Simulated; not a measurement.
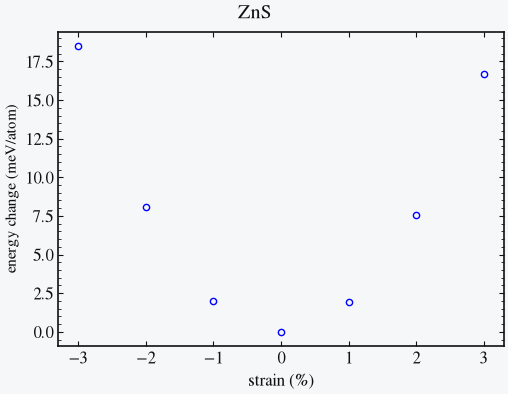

The plot gives the computed energy change against strain for ZnS, space group P6_3mc (No. 186).

Starting cell:
```
CELL_PARAMETERS angstrom
3.80652 0.00000 0.00000
-1.90326 3.29654 0.00000
0.00000 0.00000 6.24480
ATOMIC_POSITIONS crystal
Zn 0.33333 0.66667 0.00034
Zn 0.66667 0.33333 0.50034
S 0.33333 0.66667 0.37466
S 0.66667 0.33333 0.87466
```

Computed with an electronic-structure code: energy, stress and cell of a relaxed crystal along a series of strains, atoms and what the cell freedom names relaxed within the symmetry; plane waves with PAW datasets, Γ-centred k mesh; energies extrapolated to zero smearing. Level: r2SCAN, no spin polarisation.

```
       setting                      value
   wave cutoff                     500 eV
        k mesh                      6×6×4
   occupations                   Gaussian
smearing width                    0.02 eV
   strain kind    biaxial in the ab plane
  cell freedom  length and tilt of c free
```

From this curve and the settings, what does the calculation give for the band gap, volume change and c/a at the same points?

The band gap stays open and runs from 2.746 eV at strain −3 % to 2.555 eV at 3 %, with its largest value, 2.787 eV, at −1 %. The volume change rises from −4.19 % at strain −3 % to 4.27 % at 3 %. The c/a falls from 1.7222 at strain −3 % to 1.5654 at 3 %.

```
strain (%)  band gap (eV)  volume change (%)     c/a
        -3          2.746              -4.19  1.7222
        -2          2.778              -2.80  1.6942
        -1          2.787              -1.41  1.6669
         0          2.777               0.00  1.6406
         1          2.753               1.41  1.6148
         2          2.657               2.84  1.5898
         3          2.555               4.27  1.5654
```

Wall-clock times with 4 atoms in the input: r2SCAN single point, 10 s on one thread of Arm Neoverse V1; r2SCAN cell relaxation (6 runs), 34 to 47 s each on one thread of Arm Neoverse V2. Launch command: `dft run input.yaml --threads 1 --pin off --max-ram 2560MiB --backend cpu --events-out ev --progress --plain --runs-dir out`. The times give a sense of scale, and aren't a controlled comparison. The hosts were shared, and the program was a development build.
